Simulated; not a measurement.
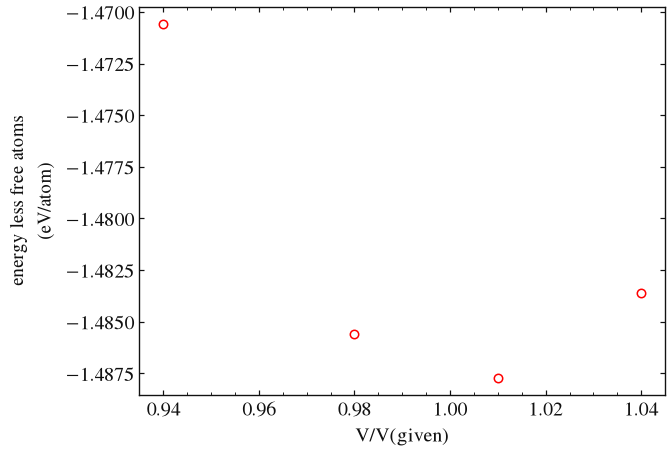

Plotted: energy less free atoms against V/V(given) for HgBr, space group I4/mmm (No. 139).

The given structure:
```yaml
crystal:
  lattice:
    - [-2.33000, 2.33000, 5.56000]
    - [2.33000, -2.33000, 5.56000]
    - [2.33000, 2.33000, -5.56000]
  atoms:
    - { symbol: Hg, position: [0.10800, 0.10800, 0.00000] }
    - { symbol: Hg, position: [0.89200, 0.89200, 0.00000] }
    - { symbol: Br, position: [0.35800, 0.35800, 0.00000] }
    - { symbol: Br, position: [0.64200, 0.64200, 0.00000] }
```

Method: periodic Kohn-Sham DFT of a crystal at fixed atoms, scaled to the stated factor times the given cell; pressure positive in compression, energy less spherical unpolarised free atoms. Level: PBEsol, no spin-orbit coupling.

```json
{"setting": "method", "value": "all-electron LAPW"}
{"setting": "relativity", "value": "scalar"}
{"setting": "k mesh", "value": "7×7×7"}
{"setting": "occupations", "value": "Fermi–Dirac"}
{"setting": "smearing width", "value": "0.02 eV"}
{"setting": "basis error target", "value": "1 (meV/atom)"}
{"setting": "nucleus", "value": "Gaussian"}
```

V(given) is 30.18 Å³/atom.

From this curve and the settings, what does the calculation give for the pressure at the same points?

The pressure falls from 3.049 GPa at V/V(given) 0.94 to −1.226 GPa at 1.04, and changes sign near 1.00.

```
V/V(given)  pressure (GPa)
      0.94           3.049
      0.98           1.010
      1.01          -0.215
      1.04          -1.226
```

Note: no spin-orbit coupling on heavy atoms; shape and atomic fractions are frozen while scaling, which makes layered, chain and framework solids too stiff.

Cost: 4 timed runs behind this (inputs of 4 atoms) took 4 to 4.6 min of wall time each, on one thread of Arm Neoverse V1. Launch command: `dft run input.yaml --threads 1 --pin off --max-ram 4096MiB --backend cpu --events-out ev --progress --plain --runs-dir out`. The hosts were shared with other jobs. The program was a development build.
